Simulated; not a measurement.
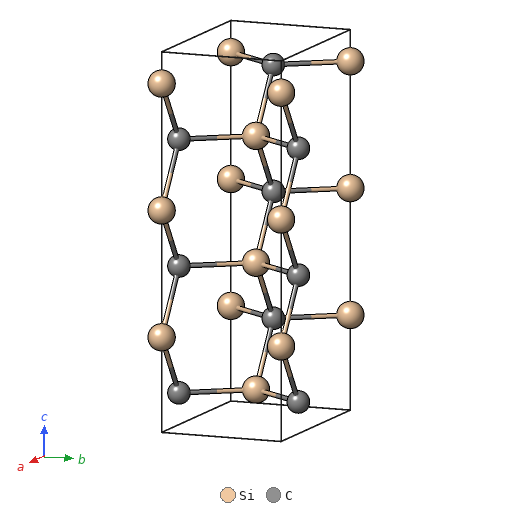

System: SiC, space group F-43m (No. 216). The picture shows the cell.

The given structure:
```
CELL_PARAMETERS angstrom
4.35629 0.00000 0.00000
0.00000 2.17814 -2.17814
0.00000 6.53443 6.53443
ATOMIC_POSITIONS crystal
Si 0.00000 0.00000 0.24998
Si 0.50000 0.50000 0.41665
Si 0.00000 0.00000 0.58332
Si 0.50000 0.50000 0.74998
Si 0.00000 0.00000 0.91665
Si 0.50000 0.50000 0.08332
C 0.75000 0.00000 0.41665
C 0.25000 0.50000 0.58332
C 0.75000 0.00000 0.74998
C 0.25000 0.50000 0.91665
C 0.75000 0.00000 0.08332
C 0.25000 0.50000 0.24998
```

Computed with an electronic-structure code: rigid slide of a crystal across a plane by tilting cell vector c, one fault a cell, unrelaxed, by plane-wave density functional theory with PAW datasets, free energies less that of the undisturbed cell; scalar-relativistic. Level: r2SCAN, no spin polarisation.

- wave cutoff: 500 eV
- k mesh: 6×9×3
- occupations: Gaussian
- smearing width: 0.05 eV
- k shift: (0, 0, 0) (mesh steps)
- start: relaxed
- height of the cut: 0 (fraction of cell vector c)
- slip vector: (1, 0) (multiples of cell vectors a and b)

The points at slip 0.6, 0.7, 0.8 and 0.9 follow from computed ones by symmetry.

Describe the result: the fault energy against slip. The slip takes the values 0.0, 0.1, 0.2, 0.3, 0.4, 0.5, 0.6, 0.7, 0.8, 0.9.

The highest fault energy among the points, the barrier to rigid slip along this vector, is 10600 mJ/m² at slip 0.5; no local minimum, hence no metastable fault, shows among the points. The spacing at cut is 1.54 Å.

```tsv
slip (fraction of the slip vector)	fault energy (mJ/m²)
0.0	0.0
0.1	1767.6
0.2	5916.1
0.3	9185.0
0.4	10252.4
0.5	10587.5
0.6	10252.4
0.7	9185.0
0.8	5916.1
0.9	1767.6
```

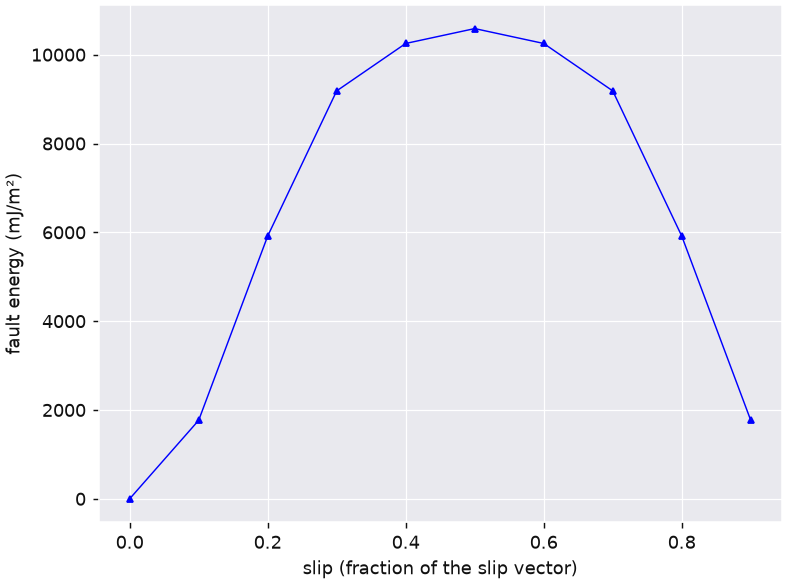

Note: gap closes along the scan on a mesh chosen for the insulator; odd k mesh can miss points on the zone edge.

Time and hardware: 6 of the runs behind this (r2SCAN single point; inputs of 12 atoms) needed 17 to 29 s of wall time each (median 20 s), on 2 threads of virtual AMD Turin (Zen 5). Launch command: `dft run input.yaml --threads 2 --pin off --max-ram 5120MiB --backend cpu --events-out ev --progress --plain --runs-dir out`. The hosts were shared, and the program was a development build.
